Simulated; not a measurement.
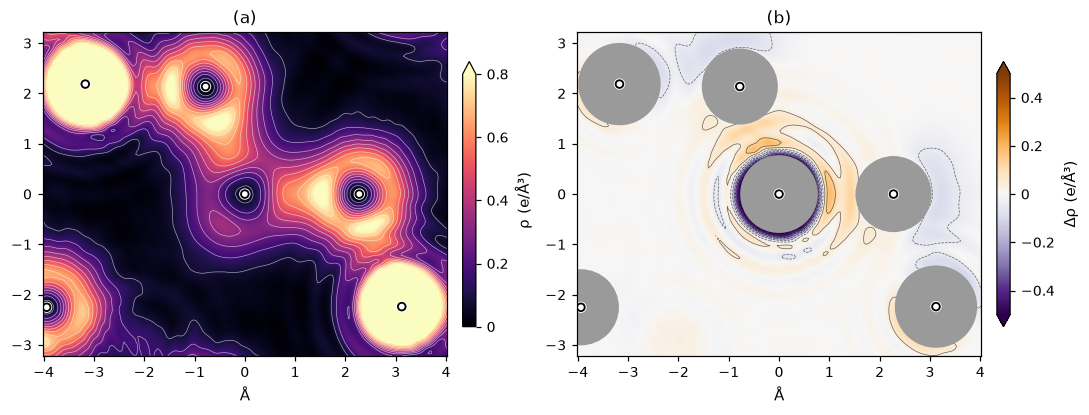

A point defect in GaP, in a 48-site supercell (relaxed): (a) valence pseudo-density and (b) its difference from the perfect crystal, on a plane through the defect site (centre) and two of its neighbours; periodic copies of the defect may show near the edges. Circles mark nuclei; grey discs cover the cores in (b).

Host space group P6_3mc; k mesh 2×2×2, Gaussian smearing of 0.05 eV; spin-polarised. The host cell comes from a database of computed structures, not from a measurement. Periodic copies of the defect are only 9.2 Å apart, so its states may overlap. The defect started at one place with small seeded moments; other sites and spin states weren't tried.

The calculation used DFT PBE, scalar-relativistic, plane waves, PAW.

**Which defect is it: a phosphorus vacancy, Si on a gallium site or a gallium vacancy?**

Si on a gallium site: the site holds an atom whose density differs from that of its host twins. Counted by group (filled d shells left out), the cell holds 1 valence electron more than the perfect one, and no moment. The electron count is odd, yet no moment remains: both spins share partly filled bands (by smearing, or filled at some k-points only), which isn't shown to be the ground state.

Run times: 3 timed runs behind this (inputs of 48 atoms) needed 12 s to 3.5 min of wall time each, on 8 threads of Arm Neoverse V2. Launch command: `dft run input.yaml --threads 8 --pin off --max-ram 16384MiB --backend cpu --events-out ev --progress --plain --runs-dir out`. The machines were shared with other jobs. The program was a development build.
